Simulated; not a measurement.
## Run report: Co, geometry relaxation (part 1 of 2)

System: Co (6 atoms in the cell).
Method: DFT PBE, scalar-relativistic, plane waves, PAW, spin-polarised.

The structure derives from a Materials Project entry. It belongs to a series of runs on one base structure; here: 0 of 6 Co sites taken by Ca, cell and atoms relaxed. Figures and captions count atoms from 1; the log counts them from 0 in places.

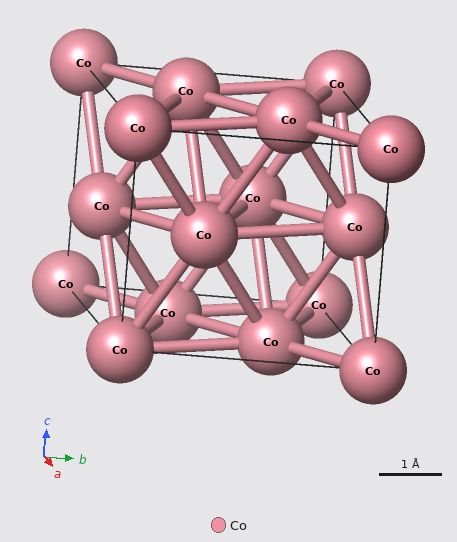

The starting structure (ball-and-stick view of the cell of the calculation, seen slightly off an axis).

**The input**
```yaml
crystal:
  lattice:
    - [-3.5201439302, -1.7600719651, -1.7600719651]
    - [-1.7600719651, -3.5201439302, 1.7600719651]
    - [-3.5201439302, 1.7600719651, 1.7600719651]
  atoms:
    - { symbol: Co, position: [0.6666666667, 0.6666666667, 0.0], spin: 1.88 }
    - { symbol: Co, position: [0.3333333333, 0.3333333333, 0.0], spin: 1.88 }
    - { symbol: Co, position: [0.0, 0.0, 0.0], spin: 1.88 }
    - { symbol: Co, position: [0.8333333333, 0.3333333333, 0.5], spin: 1.88 }
    - { symbol: Co, position: [0.5, 1.0, 0.5], spin: 1.88 }
    - { symbol: Co, position: [0.1666666667, 0.6666666667, 0.5], spin: 1.88 }
basis:
  ecutwfc: 420
kpoints:
  mp_grid: { grid: [8, 8, 8] }
hamiltonian:
  xc: pbe
scf:
  occupations: { method: gaussian, width: 0.1 }
output:
  forces: true
  stress: true
  eigenvalues: true
  populations: true
  write_density: true
  write_potential: true
  elf: true
  volumetric_format: npy
magnetization:
  spin_polarized: true
relax:
  adjacent_minimum: "off"
  f_tol: 0.015
  max_steps: 60
  cell: { stress_tol: 0.15 }
```

Run as:
```bash
dft run input.yaml --threads 1 --pin off --max-ram 2560MiB --backend cpu --events-out ev --progress --plain --runs-dir out
```

**Log**
```
Engine: dft, aarch64-unknown-linux-gnu
Pseudopotentials: kind: paw
Pseudopotential: Co, paw, valence charge 17, recommended cutoff 420 eV (normal), Co.paw
Functional definition: PBE
  parameter kappa = 0.804
  parameter beta = 0.06672455060314922
  exchange = pbe_x(kappa = kappa, mu = beta*pi^2/3)
  correlation = pbe_c(beta = beta)
Crystal: 6 atoms, lattice volume = 65.429 Å³
Basis set: ecut = 420 eV, 1255 PW (Γ), exchange–correlation on 60×60×60 points (8 copies of the dense FFT grid, shifted against one another)
Bands: 68, of which v1, the nominal top of the filled ones, is band 51 counted from 1 (50 counted from 0)
Symmetry: 24 space group operations
Space group: Fm-3m (ITA 225), of the structure as read, at distance tolerance 4.0e-5 Å
Magnetic group: BNS 225.116 (UNI 1618), of the structure as read, at distance tolerance 4.0e-5 Å
k-points: 150 of 512
Non-local potential: Co, projectors of the file, l = 0: 3, l = 1: 2, l = 2: 3, l = 3: 1
PAW form: soft (Blöchl's): semilocal exchange-correlation on the pseudo side does not see the compensation charge
PAW one-centre angular grid: Co, 590 points (default); XC on 64 Gauss nodes
Initial density: superposition of atomic densities (chi_scale 0.1, normalization cell)
Starting moments: Σ|m| = 11.28 μB on 6 of 6 sites
Initial wavefunctions: pseudopotential atomic-orbital guess
Functional: x = pbe(κ = 0.804, μ = 0.2195149727645171), c = pbe(β = 0.06672455060314922)
SCF iter   1: F=—  HF=-30754.836452 eV  |F-HF|=—  |Δ(HF+E_count)|=         —  Δρ=9.51e-2 (↑3.66e-2 ↓9.51e-2)  dr2=6.48e0  dr2_m=5.61e-1  M=10.608 μB ∫|m|=10.977 μB  β_m=0.30  ethr=3.10e-3  ⟨swp⟩=5.1  Hψ=63224  notcnv=0  defer=489
Mixer restart at iter 1: flushing history
preconditioner: auto → Kerker (q_TF=auto, 2.938 Å⁻¹)  [metal: Δε(μ)=0.000 eV  Ē_g=8.368 eV  σ=0.100 eV  W_gap=0.00  n_scr=20 (ndim 8)  ℏωp=33.7 eV  f_vac=0.000  D(μ)=6.90/eV (n_scr^D=80)]
spin=Collinear: Kerker preconditioning applied to the charge; magnetization (m = ρ↑ − ρ↓) channel mixes plain (no charge-response kernel on spin).
SCF iter   2: F=—  HF=-30752.896019 eV  |F-HF|=—  |Δ(HF+E_count)|=    1.94e0  Δρ=3.97e-2 (↑1.57e-2 ↓3.97e-2)  dr2=4.45e-1  dr2_m=4.13e-1  M=10.585 μB ∫|m|=11.078 μB  β_m=0.37  ethr=3.10e-3  ⟨swp⟩=2.2  Hψ=32228  notcnv=0  defer=2083
SCF iter   3: F=—  HF=-30754.740064 eV  |F-HF|=—  |Δ(HF+E_count)|=    1.84e0  Δρ=2.04e-2 (↑2.04e-2 ↓1.15e-2)  dr2=4.17e-2  dr2_m=1.31e-1  M=10.437 μB ∫|m|=11.080 μB  β_m=0.59  ethr=4.36e-4  ⟨swp⟩=2.1  Hψ=25542  notcnv=0  defer=2086
SCF iter   4: F=—  HF=-30756.479235 eV  |F-HF|=—  |Δ(HF+E_count)|=         —  Δρ=1.29e-2 (↑1.23e-2 ↓1.29e-2)  dr2=2.17e-1  dr2_m=6.05e-3  M=10.101 μB ∫|m|=10.898 μB  β_m=0.59  ethr=4.08e-5  ⟨swp⟩=2.0  Hψ=39368  notcnv=0  defer=2092
Mixer restart at iter 4: flushing history
SCF iter   5: F=—  HF=-30756.780484 eV  |F-HF|=—  |Δ(HF+E_count)|=   3.01e-1  Δρ=4.20e-3 (↑3.41e-3 ↓4.20e-3)  dr2=1.38e-2  dr2_m=4.42e-3  M=10.016 μB ∫|m|=10.854 μB  β_m=0.64  ethr=4.08e-5  ⟨swp⟩=2.0  Hψ=40084  notcnv=0  defer=2080
SCF iter   6: F=—  HF=-30756.827157 eV  |F-HF|=—  |Δ(HF+E_count)|=   4.67e-2  Δρ=6.08e-3 (↑4.36e-3 ↓6.08e-3)  dr2=4.88e-2  dr2_m=1.10e-3  M=9.974 μB ∫|m|=10.840 μB  β_m=0.80  ethr=1.35e-5  ⟨swp⟩=2.1  Hψ=34720  notcnv=0  defer=2082
SCF iter   7: F=—  HF=-30756.833239 eV  |F-HF|=—  |Δ(HF+E_count)|=   6.08e-3  Δρ=4.30e-3 (↑3.71e-3 ↓4.30e-3)  dr2=1.90e-2  dr2_m=1.65e-4  M=9.925 μB ∫|m|=10.821 μB  β_m=0.90  ethr=1.35e-5  ⟨swp⟩=2.0  Hψ=38672  notcnv=0  defer=2086
SCF iter   8: F=—  HF=-30756.836017 eV  |F-HF|=—  |Δ(HF+E_count)|=   2.78e-3  Δρ=9.54e-4 (↑9.54e-4 ↓7.88e-4)  dr2=6.40e-4  dr2_m=2.98e-5  M=9.931 μB ∫|m|=10.827 μB  β_m=0.95  ethr=1.35e-5  ⟨swp⟩=2.0  Hψ=30802  notcnv=0  defer=2080
SCF iter   9: F=—  HF=-30756.838271 eV  |F-HF|=—  |Δ(HF+E_count)|=   2.25e-3  Δρ=3.20e-4 (↑3.20e-4 ↓2.99e-4)  dr2=9.54e-5  dr2_m=3.22e-6  M=9.940 μB ∫|m|=10.832 μB  β_m=0.93  ethr=6.27e-7  ⟨swp⟩=2.0  Hψ=35851  notcnv=0  defer=2080
SCF iter  10: F=—  HF=-30756.838542 eV  |F-HF|=—  |Δ(HF+E_count)|=   2.71e-4  Δρ=7.58e-5 (↑7.58e-5 ↓7.50e-5)  dr2=6.14e-6  dr2_m=1.60e-7  M=9.943 μB ∫|m|=10.833 μB  β_m=0.97  ethr=9.35e-8  ⟨swp⟩=2.0  Hψ=35803  notcnv=0  defer=2080
SCF iter  11: F=—  HF=-30756.838552 eV  |F-HF|=—  |Δ(HF+E_count)|=   9.04e-6  Δρ=6.97e-6 (↑6.97e-6 ↓5.91e-6)  dr2=4.37e-8  dr2_m=1.66e-9  M=9.944 μB ∫|m|=10.834 μB  β_m=0.98  ethr=6.01e-9  ⟨swp⟩=2.0  Hψ=35820  notcnv=0  defer=2080
SCF iter  12: F=-30756.838552 eV  HF=-30756.838552 eV  |F-HF|=5.60e-10  |Δ(HF+E_count)|=   4.44e-8  Δρ=1.89e-6 (↑6.48e-7 ↓1.89e-6)  dr2=1.29e-9  dr2_m=3.77e-10  M=9.944 μB ∫|m|=10.834 μB  ethr=4.28e-11  ⟨swp⟩=9.7  Hψ=136649  notcnv=0
SCF 1 converged in 12 iterations: F = -30756.838552 eV  dr2 = 1.29e-9
  greatest PAW one-centre occupation: 1.001 electrons in one spin orbital (limit 2), on the Co atom at site 5 (counted from 0), in its partial waves of l = 1
relax step   1: F+E_penalty+E_count = -30756.83855158 eV  Δ(F+E_penalty+E_count) = +0.000e0 eV  max|allowed force component| = 1.935e-28 eV/Å  Δτ_max = 0.0000 Å  P = +0.223 GPa  Ω = 65.429 Å³  (12 SCF iters, dr2 threshold 1.00e-7 eV, accepted)
Crystal: 6 atoms, lattice volume = 65.467 Å³
Initial density: handed on by an earlier stage of this run
Starting moments: Σ|m| = 11.28 μB on 6 of 6 sites; this step starts from the density that it was given
Initial wavefunctions: those handed on with the density
iter 1 solved again at ethr=1.44e-8 eV; its pass at ethr=3.10e-3 eV (dr2=1.47e-5 eV) is discarded
SCF iter   1: F=—  HF=-30756.838578 eV  |F-HF|=—  |Δ(HF+E_count)|=         —  Δρ=1.14e-4 (↑1.14e-4 ↓1.05e-4)  dr2=1.88e-5  dr2_m=3.35e-7  M=9.944 μB ∫|m|=10.835 μB  β_m=0.65  ethr=1.44e-8  ⟨swp⟩=2.0  Hψ=74772  notcnv=0
preconditioner: auto → none  [metal: Δε(μ)=0.001 eV  Ē_g=8.733 eV  σ=0.100 eV  W_gap=0.01  n_scr=8 (ndim 8)  ℏωp=33.7 eV  f_vac=0.000  D(μ)=6.85/eV (n_scr^D=80)]
SCF iter   2: F=—  HF=-30756.838577 eV  |F-HF|=—  |Δ(HF+E_count)|=   4.14e-7  Δρ=1.65e-4 (↑1.65e-4 ↓1.30e-4)  dr2=2.70e-5  dr2_m=2.56e-7  M=9.944 μB ∫|m|=10.835 μB  β_m=0.30  ethr=1.44e-8  ⟨swp⟩=2.0  Hψ=35978  notcnv=0
SCF iter   3: F=—  HF=-30756.838571 eV  |F-HF|=—  |Δ(HF+E_count)|=   6.19e-6  Δρ=2.34e-5 (↑1.70e-5 ↓2.34e-5)  dr2=2.32e-7  dr2_m=1.01e-7  M=9.944 μB ∫|m|=10.835 μB  β_m=0.58  ethr=1.44e-8  ⟨swp⟩=3.0  Hψ=38699  notcnv=0
SCF iter   4: F=—  HF=-30756.838574 eV  |F-HF|=—  |Δ(HF+E_count)|=   3.02e-6  Δρ=1.93e-5 (↑6.45e-6 ↓1.93e-5)  dr2=2.26e-7  dr2_m=3.80e-8  M=9.945 μB ∫|m|=10.836 μB  β_m=0.79  ethr=2.27e-10  ⟨swp⟩=2.0  Hψ=34746  notcnv=0
SCF iter   5: F=-30756.838575 eV  HF=-30756.838575 eV  |F-HF|=2.15e-8  |Δ(HF+E_count)|=   1.26e-6  Δρ=8.08e-6 (↑1.46e-6 ↓8.08e-6)  dr2=2.72e-8  dr2_m=1.06e-8  M=9.945 μB ∫|m|=10.836 μB  ethr=2.22e-10  ⟨swp⟩=5.1  Hψ=112100  notcnv=0
the search or the solves at the SCF's close seem to have found levels that the self-consistency loop had missed (the run counts 1). By its estimate they hold under 1e-12 electrons; where the run keeps them, the occupations were computed again with them
SCF 2 converged in 5 iterations: F = -30756.838575 eV  dr2 = 2.72e-8
relax step   2: F+E_penalty+E_count = -30756.83857528 eV  Δ(F+E_penalty+E_count) = -2.369e-5 eV  max|allowed force component| = 1.690e-28 eV/Å  Δτ_max = 0.0000 Å  P = +0.096 GPa  Ω = 65.467 Å³  energy of the carried Pulay correction = -4.269e-5 eV  (5 SCF iters, dr2 threshold 2.70e-7 eV, accepted)
Crystal: 6 atoms, lattice volume = 65.496 Å³
iter 1 solved again at ethr=8.85e-9 eV; its pass at ethr=3.10e-3 eV (dr2=9.03e-6 eV) is discarded
SCF iter   1: F=—  HF=-30756.838565 eV  |F-HF|=—  |Δ(HF+E_count)|=         —  Δρ=9.20e-5 (↑8.43e-5 ↓9.20e-5)  dr2=1.16e-5  dr2_m=4.20e-7  M=9.945 μB ∫|m|=10.837 μB  β_m=0.65  ethr=8.85e-9  ⟨swp⟩=2.1  Hψ=74851  notcnv=0
preconditioner: auto → none  [metal: Δε(μ)=0.002 eV  Ē_g=8.729 eV  σ=0.100 eV  W_gap=0.01  n_scr=8 (ndim 8)  ℏωp=33.7 eV  f_vac=0.000  D(μ)=6.85/eV (n_scr^D=80)]
SCF iter   2: F=—  HF=-30756.838565 eV  |F-HF|=—  |Δ(HF+E_count)|=   4.94e-9  Δρ=1.30e-4 (↑1.30e-4 ↓1.00e-4)  dr2=1.63e-5  dr2_m=2.44e-7  M=9.945 μB ∫|m|=10.837 μB  β_m=0.31  ethr=8.85e-9  ⟨swp⟩=2.0  Hψ=35978  notcnv=0
SCF iter   3: F=—  HF=-30756.838561 eV  |F-HF|=—  |Δ(HF+E_count)|=   3.63e-6  Δρ=2.50e-5 (↑1.60e-5 ↓2.50e-5)  dr2=2.30e-7  dr2_m=1.40e-7  M=9.945 μB ∫|m|=10.837 μB  β_m=0.60  ethr=8.85e-9  ⟨swp⟩=3.0  Hψ=38692  notcnv=0
SCF iter   4: F=—  HF=-30756.838564 eV  |F-HF|=—  |Δ(HF+E_count)|=   2.19e-6  Δρ=1.61e-5 (↑5.35e-6 ↓1.61e-5)  dr2=1.60e-7  dr2_m=2.71e-8  M=9.945 μB ∫|m|=10.837 μB  β_m=0.80  ethr=2.26e-10  ⟨swp⟩=2.0  Hψ=34635  notcnv=0
SCF iter   5: F=—  HF=-30756.838564 eV  |F-HF|=—  |Δ(HF+E_count)|=   6.77e-7  Δρ=3.59e-6 (↑2.21e-6 ↓3.59e-6)  dr2=1.33e-9  dr2_m=4.78e-9  M=9.946 μB ∫|m|=10.837 μB  β_m=0.90  ethr=1.57e-10  ⟨swp⟩=2.0  Hψ=35818  notcnv=0
SCF iter   6: F=-30756.838564 eV  HF=-30756.838564 eV  |F-HF|=6.91e-11  |Δ(HF+E_count)|=   1.74e-8  Δρ=1.21e-6 (↑7.72e-7 ↓1.21e-6)  dr2=2.69e-10  dr2_m=4.70e-10  M=9.946 μB ∫|m|=10.837 μB  ethr=1.30e-12  ⟨swp⟩=4.3  Hψ=97949  notcnv=0
SCF 3 converged in 6 iterations: F = -30756.838564 eV  dr2 = 2.69e-10
relax step   3: F+E_penalty+E_count = -30756.83856422 eV  Δ(F+E_penalty+E_count) = +1.106e-5 eV  max|allowed force component| = 3.969e-28 eV/Å  Δτ_max = 0.0000 Å  P = -0.003 GPa  Ω = 65.496 Å³  energy of the carried Pulay correction = -7.616e-5 eV  (6 SCF iters, dr2 threshold 6.27e-8 eV, accepted)
Initial wavefunctions: pseudopotential atomic-orbital guess (no wavefunctions were taken with the density)
iter 1 solved again at ethr=4.27e-9 eV; its pass at ethr=3.10e-3 eV (dr2=4.36e-6 eV) is discarded
SCF iter   1: F=—  HF=-30756.838639 eV  |F-HF|=—  |Δ(HF+E_count)|=         —  Δρ=6.00e-6 (↑3.74e-6 ↓6.00e-6)  dr2=1.33e-8  dr2_m=2.24e-9  M=9.946 μB ∫|m|=10.837 μB  β_m=0.65  ethr=4.27e-9  ⟨swp⟩=4.1  Hψ=134291  notcnv=0
preconditioner: auto → none  [metal: Δε(μ)=0.000 eV  Ē_g=8.728 eV  σ=0.100 eV  W_gap=0.00  n_scr=8 (ndim 8)  ℏωp=33.7 eV  f_vac=0.000  D(μ)=6.85/eV (n_scr^D=80)]
SCF iter   2: F=—  HF=-30756.838638 eV  |F-HF|=—  |Δ(HF+E_count)|=   1.04e-6  Δρ=1.14e-6 (↑1.14e-6 ↓1.13e-6)  dr2=2.61e-10  dr2_m=3.73e-10  M=9.946 μB ∫|m|=10.837 μB  β_m=0.58  ethr=1.31e-11  ⟨swp⟩=2.2  Hψ=33486  notcnv=0
SCF iter   3: F=—  HF=-30756.838638 eV  |F-HF|=—  |Δ(HF+E_count)|=   1.50e-9  Δρ=1.17e-6 (↑1.17e-6 ↓1.01e-6)  dr2=1.27e-9  dr2_m=1.90e-11  M=9.946 μB ∫|m|=10.837 μB  β_m=0.48  ethr=1.00e-12  ⟨swp⟩=2.0  Hψ=35936  notcnv=0
SCF iter   4: F=—  HF=-30756.838638 eV  |F-HF|=—  |Δ(HF+E_count)|=  5.24e-10  Δρ=2.77e-7 (↑2.12e-7 ↓2.77e-7)  dr2=8.54e-11  dr2_m=6.78e-12  M=9.946 μB ∫|m|=10.837 μB  β_m=0.66  ethr=1.00e-12  ⟨swp⟩=3.0  Hψ=38687  notcnv=0
SCF iter   5: F=-30756.838638 eV  HF=-30756.838638 eV  |F-HF|=1.09e-10  |Δ(HF+E_count)|=  4.51e-10  Δρ=4.46e-7 (↑1.63e-7 ↓4.46e-7)  dr2=1.49e-10  dr2_m=1.50e-11  M=9.946 μB ∫|m|=10.837 μB  ethr=1.00e-12  ⟨swp⟩=4.1  Hψ=83816  notcnv=0
SCF 4 converged in 5 iterations: F = -30756.838638 eV  dr2 = 1.49e-10
relax step   4: F+E_penalty+E_count = -30756.83863782 eV  Δ(F+E_penalty+E_count) = -7.360e-5 eV  max|allowed force component| = 2.391e-28 eV/Å  Δτ_max = 0.0000 Å  P = -0.001 GPa  Ω = 65.496 Å³  stress off target by 1.02e-2 GPa  SCF on the basis re-selected at this cell (its energy is not comparable with the rows above)  (5 SCF iters)
```

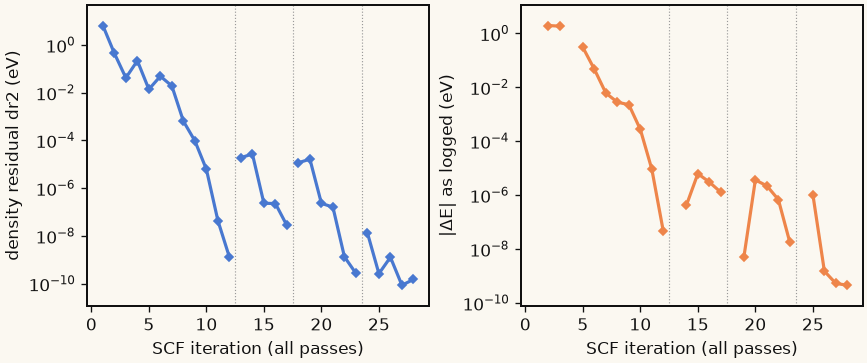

Convergence of the self-consistent field: density residual dr2 and size of the energy change against the SCF iteration. The dotted lines part the SCF passes of the relaxation: geometry steps, rejected trials and re-solves on a re-selected basis. The passes take 12, 5, 6 and 5 iterations.

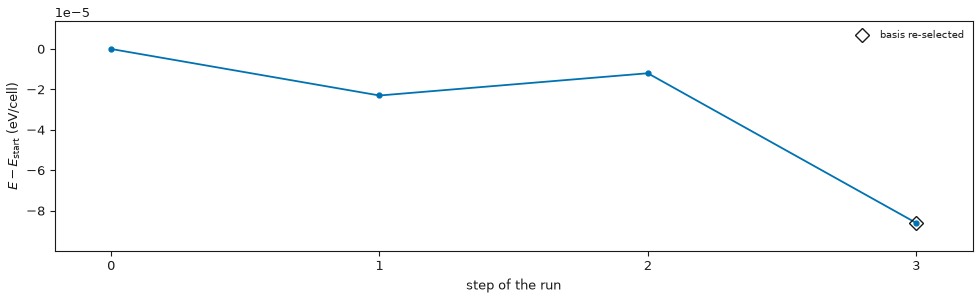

Progress of the relaxation, step by step (the first geometry is step 0 here and step 1 in the log). The energy falls by next to nothing (0.0 meV per cell of the calculation) in 2 geometry steps. All forces vanish by symmetry, so only the cell relaxes. The pressure goes from 0.22 to 0.00 GPa. The atoms keep their places relative to the cell (all moves are under 0.005 Å). The volume changes by +0.1 %, with a = b 4.311 → 4.314 Å (+0.1 %), c 4.311 → 4.312 Å (0.0 %). The space group, which depends on the tolerance, stays Fm-3m (No. 225). A last SCF at the same geometry on a re-selected plane-wave basis shifts the energy by −0.1 meV per cell of the calculation.

```
basis re-selected at this cell: Δ(F+E_penalty+E_count) = -7.360e-5 eV, ΔP = +0.002 GPa vs the last step (what re-selecting the basis moved, of the pressure what is left beyond the Pulay correction that the steps carried, after the strain that the cell walked since its last selection, with what the two solves' SCF thresholds leave and, on support functions, any second-order correction that the steps lacked; it is no measure of the basis error at this ecutwfc). This SCF's stress stands 1.02e-2 GPa from its target on what of the cell is left free (relax.cell.stress_tol is 1.50e-1 GPa) and its largest allowed force component is 2.39e-28 eV/Å (relax.f_tol is 1.50e-2 eV/Å): within both
SCF converged after 5 iterations
Magnetization: 9.9456 μB (55.9728 up, 46.0272 down)
Absolute magnetization: 10.8400 μB (∫|ρ↑−ρ↓|, with the PAW one-centre terms)
Spin contamination: 0.1579 ħ² per cell (⟨S²⟩ above its minimum at these occupations)
```

Timing: the PBE cell relaxation behind this (6 atoms in its input) took 6.7 min on one thread of Arm Neoverse V2, with a peak memory of 1.1 GiB. The host was shared, and the program was a development build.
